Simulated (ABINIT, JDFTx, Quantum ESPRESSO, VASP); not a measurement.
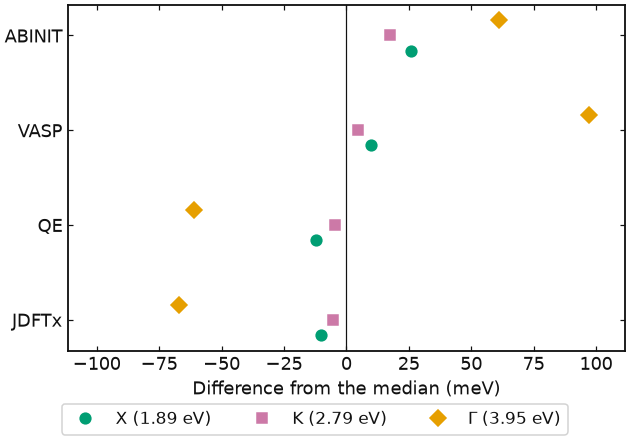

Lowest conduction level at each named k point, counted from the valence-band top at Γ, for zincblende AlP, space group F-43m, 2 atoms in the primitive cell; cubic a = 5.451 Å. Four programs ran r2SCAN (no spin polarisation, no spin-orbit coupling) on the same cell and 8×8×8 k mesh. The plot shows each result less the median of the plane-wave runs, which the legend gives.

What spread should one expect between these programs?

Answer. The plane-wave programs (ABINIT, JDFTx, VASP and Quantum ESPRESSO) agree within 165 meV at these points; their potentials differ as well, also in the shells treated as valence.

| program | kind | valence electrons | X (eV) | K (eV) | Γ (eV) |
| --- | --- | --- | --- | --- | --- |
| JDFTx | plane waves | 16 | 1.880 | 2.789 | 3.884 |
| Quantum ESPRESSO | plane waves | 16 | 1.878 | 2.790 | 3.890 |
| VASP | plane waves | 8 | 1.900 | 2.799 | 4.048 |
| ABINIT | plane waves | 8 | 1.916 | 2.812 | 4.012 |

Settings. SG15-PBE-1.2, 1088 eV cutoff, Fermi-Dirac smearing of 0.05 eV (JDFTx). SG15 PBE 1.2, 1020 eV cutoff, Fermi-Dirac smearing of 0.05 eV (Quantum ESPRESSO). VASP PAW PBE potentials, release 64 (P, Al), 520 eV cutoff, Gaussian smearing of 0.02 eV (VASP 6.6.1). JTH PAW PBE v2.0, 653 eV cutoff, Fermi-Dirac smearing of 0.05 eV (ABINIT).

LDA, GGA and most meta-GGA functionals understate gaps. ABINIT and VASP: the PAW data sets were made with another functional. JDFTx and Quantum ESPRESSO: the potentials were made for another functional.

Wall times with 2 atoms in the input: r2SCAN band structure in Quantum ESPRESSO, 3 min on one thread. The hosts were shared with other jobs. Quantum ESPRESSO was version 7.5.
